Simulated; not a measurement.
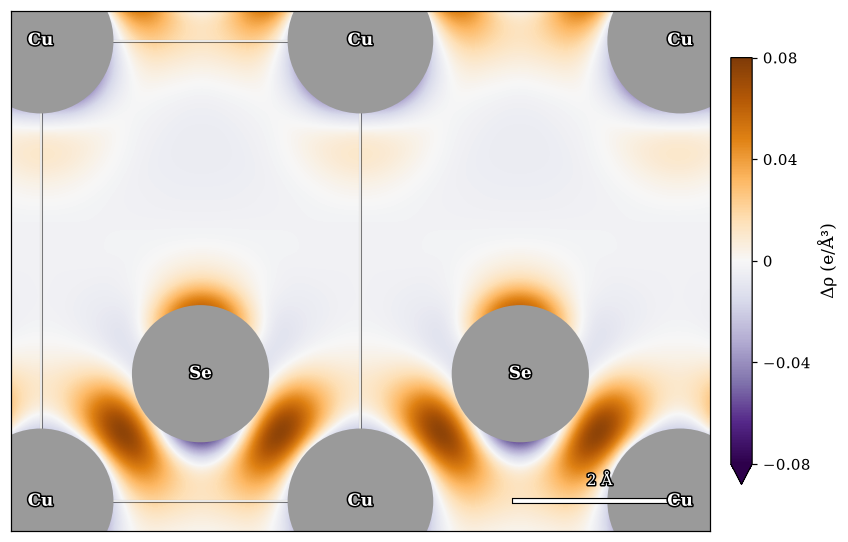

CuSe. Density of the crystal less the sum of free-atom densities: a map on the (100) plane of the conventional cell, with grey discs over the atomic cores. Cores are masked to 0.9 Å (Cu) and 0.8 Å (Se).

Space group P4/nmm; the calculation finds a residual pressure of about −2 GPa at this fixed cell. The cell comes from a database of computed structures, not from a measurement.

Theory: DFT PBEsol, scalar-relativistic, plane waves, PAW.

In a PAW calculation such maps are meaningful between the atoms, not at the nuclei.

### Describe the bonding charge.

Cu–Se (2.41 Å): Δρ is +0.07 e/Å³ at the midpoint.
Cu–Cu (2.67 Å): Δρ is +0.04 e/Å³ at the midpoint (this contact isn't in the plane drawn).
Over the whole cell, outside the masked cores, the largest gain, 0.07 e/Å³, lies 1.2 Å from a copper nucleus and 1.2 Å from a selenium one, and the largest loss lies at the edge of the masked core of Se.
The rearranged charge, half the integral of |Δρ|, is about 0.18 e an atom.
Bader charges: Cu +0.35 and Se −0.35 e.

Run time: the run behind this (4 atoms in its input) took 49 s (wall time) on one thread of Arm Neoverse V2, with a peak memory of 0.45 GiB. The command was `dft run input.yaml --threads 1 --pin off --max-ram 2560MiB --backend cpu --events-out ev --progress --plain --runs-dir out`. The host was shared, so the time is rough. The program was a development build.
